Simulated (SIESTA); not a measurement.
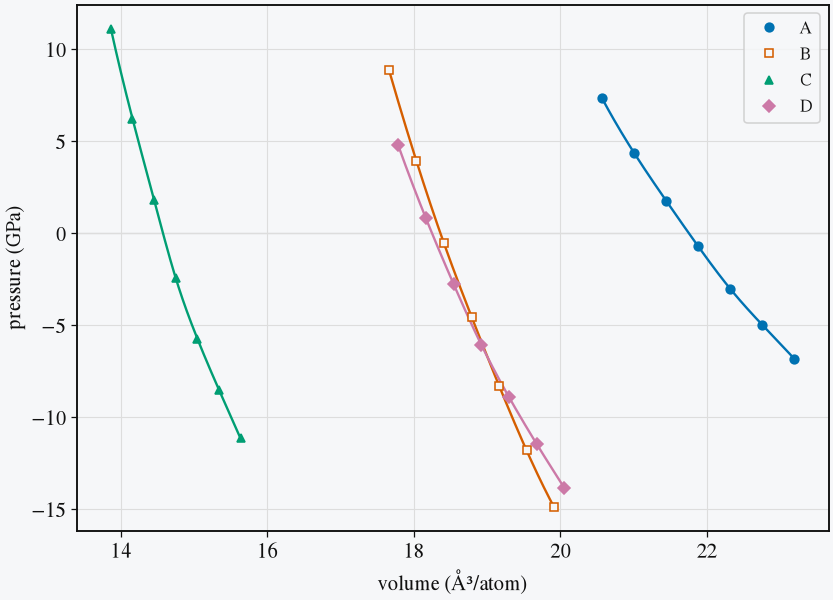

The plot gives the computed pressure against volume, with one curve for each element, for Hf, Nb, Pd and Ta (all in space group Fm-3m (No. 225)). The labels are replaced by letters.

Calculation (SIESTA 5.4.2): DFT in numerical atomic orbitals with pseudopotentials, no spin polarisation; energies at scaled volumes of the given cell, shape and fractions fixed, counted from the fit's minimum, third-order Birch-Murnaghan fit. Level: PBEsol.

occupations Fermi–Dirac; smearing width 0.05 eV; potentials PseudoDojo 0.4 standard, converted to PSML, two zetas on semicore shells.

> Which letter stands for which compound?

A: Hf; B: Ta; C: Pd; D: Nb.

Limits of the calculation: mulliken charges mean little with such far-reaching orbitals; short basis over semicore shells (Hf, Ta).

Timing: 4 timed runs behind this (PBEsol equation of state) took 3.6 to 6.9 min of wall time each, on one thread of various AMD EPYC and Arm Neoverse processors. The hosts were shared, so the times are rough.
